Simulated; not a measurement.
## Run report: InP, single-point calculation (part 1 of 2)

System: InP (slab, 20 atoms in the cell).
Method: DFT PBEsol, scalar-relativistic, plane waves, PAW, no spin polarisation.

The structure derives from an entry of the Crystallography Open Database. It belongs to a series of runs on one base structure; here: (2 1 1) slab cut from the bulk. Figures and captions count atoms from 1; the log counts them from 0 in places.

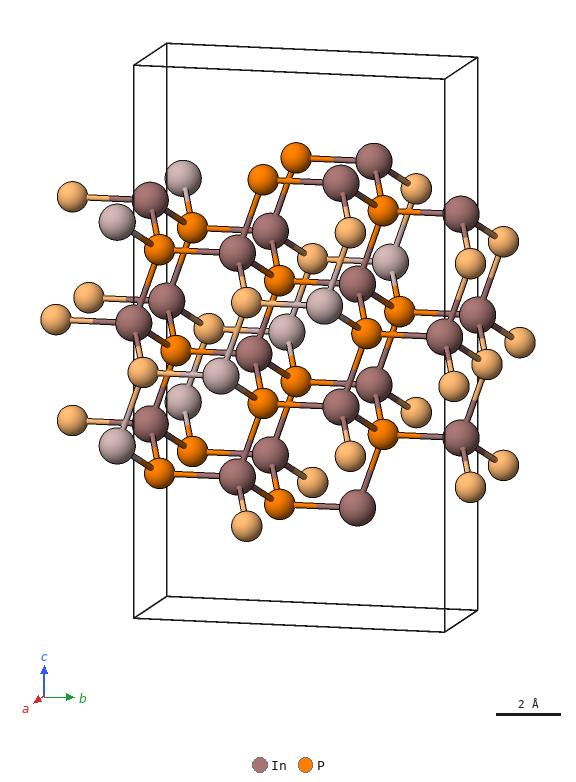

Figure 1. The structure as given in the input (ball-and-stick view of the cell of the calculation, with the vacuum cut short, seen slightly off an axis; neighbours outside the cell are drawn fainter). An atom can appear more than once, as a periodic image.

Results in brief

```tsv
quantity	value
outcome	converged
electrons treated	180
free energy	−62651.2251 eV
work function, top face	4.22 eV
work function, bottom face	5.20 eV
Fermi energy	0.769 eV
gap on the k-point mesh	none (metallic)
work function (upper face)	4.22 eV
largest force (length of the vector)	1.625 eV/Å
hardware	2 threads of Intel Xeon (Granite Rapids), 32 GiB of memory available, shared host
wall time	88 s (CPU time 2.9 min)
peak memory	2.4 GiB
```

Remarks

Warnings of the run: the exchange-correlation potential is rough where the density is thin.

The input
```yaml
crystal:
  lattice:
    - [4.1565024026, 0.0, 0.0]
    - [0.0, 10.181310001, 0.0]
    - [0.0, 0.0, 25.7989100146]
  atoms:
    - { symbol: In, position: [0.5, 0.6666666667, 0.2907099562] }
    - { symbol: P, position: [0.5, 0.4166666667, 0.2907099562] }
    - { symbol: In, position: [0.0, 0.3333333333, 0.3372188548] }
    - { symbol: P, position: [0.0, 0.0833333333, 0.3372188548] }
    - { symbol: In, position: [0.5, 0.0, 0.3837277534] }
    - { symbol: P, position: [0.5, 0.75, 0.3837277534] }
    - { symbol: In, position: [0.0, 0.6666666667, 0.4302366521] }
    - { symbol: P, position: [0.0, 0.4166666667, 0.4302366521] }
    - { symbol: In, position: [0.5, 0.3333333333, 0.4767455507] }
    - { symbol: P, position: [0.5, 0.0833333333, 0.4767455507] }
    - { symbol: In, position: [0.0, 0.0, 0.5232544493] }
    - { symbol: P, position: [0.0, 0.75, 0.5232544493] }
    - { symbol: In, position: [0.5, 0.6666666667, 0.5697633479] }
    - { symbol: P, position: [0.5, 0.4166666667, 0.5697633479] }
    - { symbol: In, position: [0.0, 0.3333333333, 0.6162722466] }
    - { symbol: P, position: [0.0, 0.0833333333, 0.6162722466] }
    - { symbol: In, position: [0.5, 0.0, 0.6627811452] }
    - { symbol: P, position: [0.5, 0.75, 0.6627811452] }
    - { symbol: In, position: [0.0, 0.6666666667, 0.7092900438] }
    - { symbol: P, position: [0.0, 0.4166666667, 0.7092900438] }
basis:
  ecutwfc: 420
kpoints:
  mp_grid: { grid: [8, 4, 1] }
hamiltonian:
  xc: pbesol
scf:
  occupations: { method: gaussian, width: 0.05 }
output:
  forces: true
  stress: true
  eigenvalues: true
  write_density: true
  write_potential: true
  elf: true
  volumetric_format: npy
efield:
  axis: 3
  dipole_correction: true
  ramp_width: 0.04
```

Launch command:
```bash
dft run input.yaml --threads 2 --pin off --max-ram 5120MiB --backend cpu --events-out ev --progress --plain --runs-dir out
```

What the program printed
```
Engine: dft, x86_64-unknown-linux-gnu
Pseudopotentials: kind: paw
Pseudopotential: In, paw, valence charge 13, recommended cutoff 420 eV (normal), In.paw
Pseudopotential: P, paw, valence charge 5, recommended cutoff 420 eV (normal), P.paw
Functional definition: PBEsol
  exchange = pbesol_x
  correlation = pbesol_c
Crystal: 20 atoms, lattice volume = 1091.775 Å³
Basis set: ecut = 420 eV, 21225 PW (Γ), exchange–correlation on 60×144×360 points (8 copies of the dense FFT grid, shifted against one another)
Bands: 110, of which v1, the nominal top of the filled ones, is band 90 counted from 1 (89 counted from 0)
Symmetry: 2 space group operations
Space group: Pm (ITA 6), of the structure as read, at distance tolerance 1.0e-4 Å
k-points: 15 of 32 (time reversal used)
Non-local potential: In, projectors of the file, l = 0: 2, l = 1: 2, l = 2: 2, l = 3: 2
Non-local potential: P, projectors of the file, l = 0: 2, l = 1: 2, l = 2: 2
PAW form: soft (Blöchl's): semilocal exchange-correlation on the pseudo side does not see the compensation charge
PAW frozen core: In, regenerated for the run's functional, and the local potential with it (the file was generated under x = pbe(κ = 0.804, μ = 0.2195149727645171), c = pbe(β = 0.06672455060314922))
PAW frozen core: P, regenerated for the run's functional, and the local potential with it (the file was generated under x = pbe(κ = 0.804, μ = 0.2195149727645171), c = pbe(β = 0.06672455060314922))
PAW one-centre angular grid: In, 590 points (default); XC on 64 Gauss nodes
PAW one-centre angular grid: P, 110 points (default); XC on 64 Gauss nodes
Initial density: superposition of atomic densities (neutral atoms: chi_scale 0, normalization atom), corrected by the library's trained network
Initial wavefunctions: pseudopotential atomic-orbital guess
Functional: x = pbesol(κ = 0.804, μ = 0.12345679012345678), c = pbesol(β = 0.046)
SCF iter   1: F=—  HF=-62651.332744 eV  |F-HF|=—  |Δ(HF+E_count)|=         —  Δρ=3.83e-3  dr2=6.24e-1  ethr=1.77e-3  p=0.202 e·Å  D=3.35e-2 V/Å  ΔV_dip=-0.86 eV  dr2_dipole=3.47e-2  V_vac-E_F(+/−)=4.23/5.09 eV  ⟨swp⟩=8.1  Hψ=7368  notcnv=0  defer=104
efield: sawtooth ramp at fractional position 0.9800 (placed from the atoms, in the widest stretch of the axis that holds none; the zero of the levels goes with the place), width 0.0400; the density the first Hamiltonian is built on has a dipole p = 0.202 e·Å; the dipole correction subtracts the counter field D = 3.35e-2 V/Å, which shifts the + side's vacuum level by -0.86 eV against the − side's; the planar-averaged density in the ramp window peaks in size at 1.5e-5 e/Å³
preconditioner: auto → LDOS  [metal: Δε(μ)=0.007 eV  Ē_g=12.669 eV  σ=0.050 eV  W_gap=0.08  n_scr=164 (ndim 8)  ℏωp=15.1 eV  f_vac=0.482  D(μ)=14.34/eV (n_scr^D=54)  β→1.0]
SCF iter   2: F=—  HF=-62651.252548 eV  |F-HF|=—  |Δ(HF+E_count)|=   8.02e-2  Δρ=2.38e-3  dr2=1.55e-1  ethr=3.47e-4  p=0.237 e·Å  D=3.93e-2 V/Å  ΔV_dip=-1.02 eV  dr2_dipole=1.83e-2  V_vac-E_F(+/−)=4.22/5.24 eV  ⟨swp⟩=4.6  Hψ=3748  notcnv=0  defer=187
SCF iter   3: F=—  HF=-62651.233285 eV  |F-HF|=—  |Δ(HF+E_count)|=   1.93e-2  Δρ=9.58e-4  dr2=5.79e-2  ethr=8.64e-5  p=0.237 e·Å  D=3.92e-2 V/Å  ΔV_dip=-1.01 eV  dr2_dipole=1.48e-3  V_vac-E_F(+/−)=4.21/5.22 eV  ⟨swp⟩=2.9  Hψ=2956  notcnv=0  defer=187
SCF iter   4: F=—  HF=-62651.229564 eV  |F-HF|=—  |Δ(HF+E_count)|=   3.72e-3  Δρ=6.87e-4  dr2=3.42e-2  ethr=3.22e-5  p=0.238 e·Å  D=3.95e-2 V/Å  ΔV_dip=-1.02 eV  dr2_dipole=5.67e-3  V_vac-E_F(+/−)=4.21/5.23 eV  ⟨swp⟩=2.1  Hψ=1959  notcnv=0  defer=187
SCF iter   5: F=—  HF=-62651.228098 eV  |F-HF|=—  |Δ(HF+E_count)|=   1.47e-3  Δρ=6.02e-4  dr2=2.22e-2  ethr=1.90e-5  p=0.236 e·Å  D=3.91e-2 V/Å  ΔV_dip=-1.01 eV  dr2_dipole=3.20e-3  V_vac-E_F(+/−)=4.21/5.22 eV  ⟨swp⟩=1.9  Hψ=1589  notcnv=0  defer=187
SCF iter   6: F=—  HF=-62651.226161 eV  |F-HF|=—  |Δ(HF+E_count)|=   1.94e-3  Δρ=3.81e-4  dr2=7.47e-3  ethr=1.23e-5  p=0.234 e·Å  D=3.88e-2 V/Å  ΔV_dip=-1.00 eV  dr2_dipole=5.87e-4  V_vac-E_F(+/−)=4.22/5.22 eV  ⟨swp⟩=2.1  Hψ=1828  notcnv=0  defer=187
SCF iter   7: F=—  HF=-62651.225263 eV  |F-HF|=—  |Δ(HF+E_count)|=   8.98e-4  Δρ=2.63e-4  dr2=2.19e-3  ethr=4.15e-6  p=0.231 e·Å  D=3.84e-2 V/Å  ΔV_dip=-0.99 eV  dr2_dipole=3.59e-5  V_vac-E_F(+/−)=4.22/5.21 eV  ⟨swp⟩=2.0  Hψ=1750  notcnv=0  defer=187
SCF iter   8: F=—  HF=-62651.225042 eV  |F-HF|=—  |Δ(HF+E_count)|=   2.21e-4  Δρ=1.61e-4  dr2=9.14e-4  ethr=1.22e-6  p=0.230 e·Å  D=3.81e-2 V/Å  ΔV_dip=-0.98 eV  dr2_dipole=1.62e-5  V_vac-E_F(+/−)=4.22/5.21 eV  ⟨swp⟩=2.1  Hψ=1942  notcnv=0  defer=187
SCF iter   9: F=—  HF=-62651.224924 eV  |F-HF|=—  |Δ(HF+E_count)|=   1.18e-4  Δρ=6.44e-5  dr2=1.80e-4  ethr=5.08e-7  p=0.229 e·Å  D=3.79e-2 V/Å  ΔV_dip=-0.98 eV  dr2_dipole=2.85e-5  V_vac-E_F(+/−)=4.22/5.20 eV  ⟨swp⟩=2.0  Hψ=1945  notcnv=0  defer=187
SCF iter  10: F=—  HF=-62651.224915 eV  |F-HF|=—  |Δ(HF+E_count)|=   8.44e-6  Δρ=2.89e-5  dr2=3.10e-5  ethr=1.00e-7  p=0.228 e·Å  D=3.79e-2 V/Å  ΔV_dip=-0.98 eV  dr2_dipole=1.38e-6  V_vac-E_F(+/−)=4.22/5.20 eV  ⟨swp⟩=2.0  Hψ=2033  notcnv=0  defer=187
SCF iter  11: F=—  HF=-62651.225107 eV  |F-HF|=—  |Δ(HF+E_count)|=   1.91e-4  Δρ=1.57e-5  dr2=1.00e-5  ethr=1.72e-8  p=0.228 e·Å  D=3.78e-2 V/Å  ΔV_dip=-0.98 eV  dr2_dipole=1.68e-7  V_vac-E_F(+/−)=4.22/5.20 eV  ⟨swp⟩=2.2  Hψ=2964  notcnv=0  defer=187
SCF iter  12: F=—  HF=-62651.225106 eV  |F-HF|=—  |Δ(HF+E_count)|=   5.46e-7  Δρ=7.41e-6  dr2=2.26e-6  ethr=5.56e-9  p=0.228 e·Å  D=3.78e-2 V/Å  ΔV_dip=-0.98 eV  dr2_dipole=2.77e-8  V_vac-E_F(+/−)=4.22/5.20 eV  ⟨swp⟩=2.0  Hψ=1930  notcnv=0  defer=187
SCF iter  13: F=—  HF=-62651.225106 eV  |F-HF|=—  |Δ(HF+E_count)|=   8.00e-8  Δρ=3.33e-6  dr2=4.02e-7  ethr=1.26e-9  p=0.228 e·Å  D=3.78e-2 V/Å  ΔV_dip=-0.97 eV  dr2_dipole=1.66e-8  V_vac-E_F(+/−)=4.22/5.20 eV  ⟨swp⟩=2.1  Hψ=1980  notcnv=0  defer=187
SCF iter  14: F=—  HF=-62651.225106 eV  |F-HF|=—  |Δ(HF+E_count)|=   5.00e-8  Δρ=1.71e-6  dr2=1.47e-7  ethr=2.23e-10  p=0.228 e·Å  D=3.78e-2 V/Å  ΔV_dip=-0.97 eV  dr2_dipole=2.03e-8  V_vac-E_F(+/−)=4.22/5.20 eV  ⟨swp⟩=2.5  Hψ=2528  notcnv=0  defer=187
SCF iter  15: F=-62651.225106 eV  HF=-62651.225106 eV  |F-HF|=7.07e-8  |Δ(HF+E_count)|=   2.25e-8  Δρ=1.16e-6  dr2=7.83e-8  ethr=5.56e-11  p=0.228 e·Å  D=3.78e-2 V/Å  ΔV_dip=-0.97 eV  dr2_dipole=1.55e-8  V_vac-E_F(+/−)=4.22/5.20 eV  ⟨swp⟩=23.1  Hψ=15330  notcnv=0
SCF 1 converged in 15 iterations: F = -62651.225106 eV  dr2 = 7.83e-8
  greatest PAW one-centre occupation: 0.983 electrons in one spin orbital (limit 2), on the In atom at site 0 (counted from 0), in its partial waves of l = 2
```

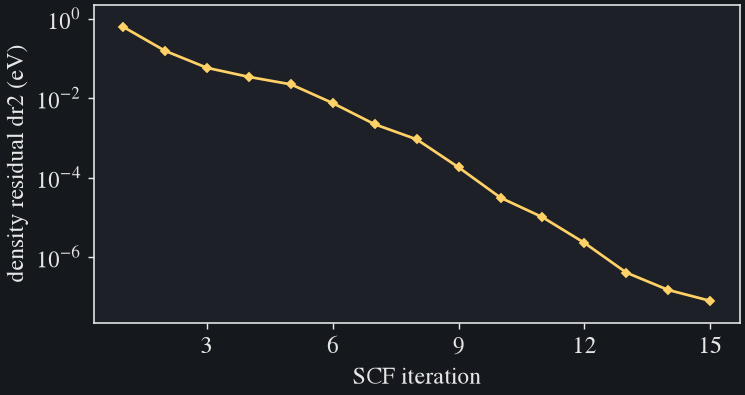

Figure 2. Convergence of the self-consistent field: density residual dr2 against the SCF iteration. The residual falls at every step.

```
WARN: The output density's exchange-correlation potential varies sharply where the density is thin. Do not read a vacuum level from v_tot or v_xc, or from such a field of the output density. On a cell that repeats whose density bears no net charge and no dipole along the vacuum's axis use v_es (v_loc + v_h of the components); under efield.dipole_correction with no amplitude use v_es + v_field, which holds any external_charges[].barrier, or the levels of the report's work_function block, which leave it out; under a non-zero efield.amplitude the vacuum is tilted and has no level; on a cell that repeats and bears such a dipole with no correction it is tilted too, and efield.dipole_correction with no amplitude gives each side of its ramp a level where efield: is served; in a cell that repeats whose density bears a net charge (total_charge, or a fill off its count) it is curved and has none; of a slab under crystal.periodic whose density bears no net charge use v_es, which has a level on each side, short of where the two are joined; of another it falls or rises all the way out and has none; of a slab beside external_charges read slab_vacuum_level instead, which it has where they leave it neutral. The grid or the basis barely resolves most such structure, and the values can differ between equally converged runs; as a rule a tighter scf.convergence.dr2_threshold does not remove it. Where the density itself ripples (under the LDA too) a higher basis.ecutwfc lessens it. The files hold the spikes' plane waves up to the density's cutoff. Files: v_tot_of_output_density and the like, and their columns of v_z.tsv (output.write_potential); v_xc_of_output_density and the like, and their columns of v_comp_z.tsv (output.write_potential_components). Measured: with its Gaussian average of σ = 0.25 Å subtracted twice, the exchange-correlation potential is over 0.1 eV at 25 of the grid points where the equally averaged density (valence and model cores) is under 1e-3 e/Å³, and 0.185 eV at the most among them, at an averaged density of 1.6e-8 e/Å³. See output.write_potential in the manual, Limitations
SCF converged after 15 iterations
Free energy (F): -62651.225106 eV
Harris-Foulkes:  -62651.225106 eV  (|F-HF|=7.07e-8)
Internal energy: -62651.205156 eV  (E = F + TS)
E sigma→0 (E₀):  -62651.215131 eV
Entropy (-TS):   -0.019950 eV (-0.997 meV/atom)
Fermi energy:    0.769341 eV
Dipole field:    D = 0.037849 V/Å  (p = 0.228365 e·Å, saw-weighted, corrected)
Work function:   Φ+ = 4.2213 eV   Φ− = 5.1978 eV
Levels:          The Fermi level and band energies are counted from a zero that moves with the ramp; work functions are not
--- Per-component energies (eV) ---
  E_band       = -1676.113353
  E_kinetic    = 3118.038926
  E_local      = -99669.949341  (includes V_loc(G=0)·N_el)
  E_nonlocal   = 4025.853258
  E_hartree    = 47772.715943
  E_xc         = -2732.763526
  E_vxc        = -1589.788875  (∫ρ·V_xc dr)
  E_paw        = -46382.635827  (= ΣΔE_a)
  E_vpaw       = -3105.720611  (= ΣTr[D̂ρ^β])
  E_aug_tail   = 0.000289  (compensation charges beyond the density's cutoff)
  E_efield     = 0.004322  (sawtooth field / dipole correction)
  E_vefield    = 0.008643  (∫n·V_field dr)
  E_ewald      = 31214.710814
  E_core_change = 2.819986  (= ΣΔE_core)
  E_smearing   = -0.019950  (= −TS)
  E_closure    = -0.000000  (closes the sum)
  Σ components = -62651.225106   (vs F -62651.225106, Δ=0.00e0)
```
